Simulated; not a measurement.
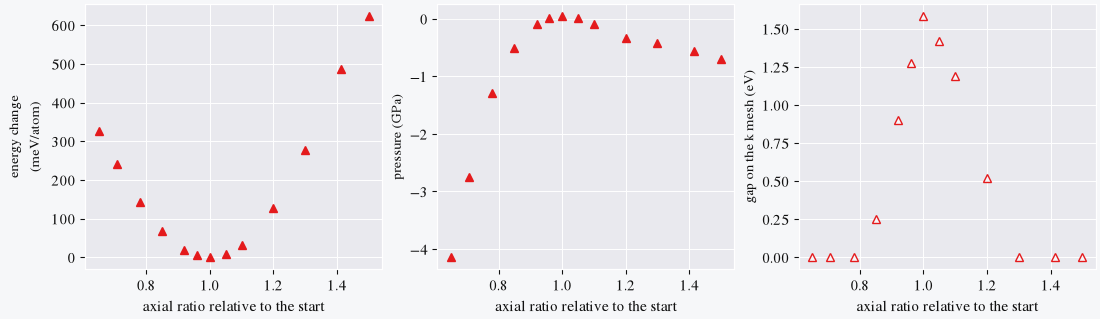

Calculation: deformation of a crystal at fixed volume, lengths along the axis scaled against those across it, fractional coordinates fixed, by plane-wave density functional theory with PAW datasets, free energies less that of the undisturbed cell, pressure positive in compression; scalar-relativistic. Level: PBE, no spin polarisation.

- wave cutoff: 420 eV
- k mesh: 10×10×10
- occupations: Gaussian
- smearing width: 0.05 eV
- k shift: (0, 0, 0) (mesh steps)
- start: relaxed
- path: tetragonal
- axis direction: (0, 0, 1) (Cartesian unit vector)

Structure:
```xyz
2
Lattice="0.0000 2.7525 2.7525 2.7525 0.0000 2.7525 2.7525 2.7525 0.0000" Properties=species:S:1:pos:R:3 pbc="T T T"
Ga    0.0000    0.0000    0.0000
P     4.1288    4.1288    4.1288
```

Energy change, pressure and gap on the k mesh against relative axial ratio for GaP, space group F-43m (No. 216).

The energy change is 326 meV/atom at relative axial ratio 0.650 and 624 meV/atom at 1.500; the lowest computed point is at relative axial ratio 1.000 (0 meV/atom). The pressure goes from −4.142 GPa at relative axial ratio 0.650 to −0.707 GPa at 1.500, not monotonically, with a high of 0.045 GPa at 1.000. The gap on the k mesh is closed at 6 of the 13 points and is largest, 1.583 eV, at 1.000.

Note: gap closes along the scan on a mesh chosen for the insulator.

Time and hardware: 13 of the runs behind this (PBE single point; inputs of 2 atoms) took 4.1 to 13 s of wall time each (median 8.5 s), on one thread of Intel Xeon Platinum 8259CL (Skylake/Cascade Lake). Launch command: `dft run input.yaml --threads 1 --pin off --max-ram 2560MiB --backend cpu --events-out ev --progress --plain --runs-dir out`. The hosts were shared, so the times are rough. The program was a development build.
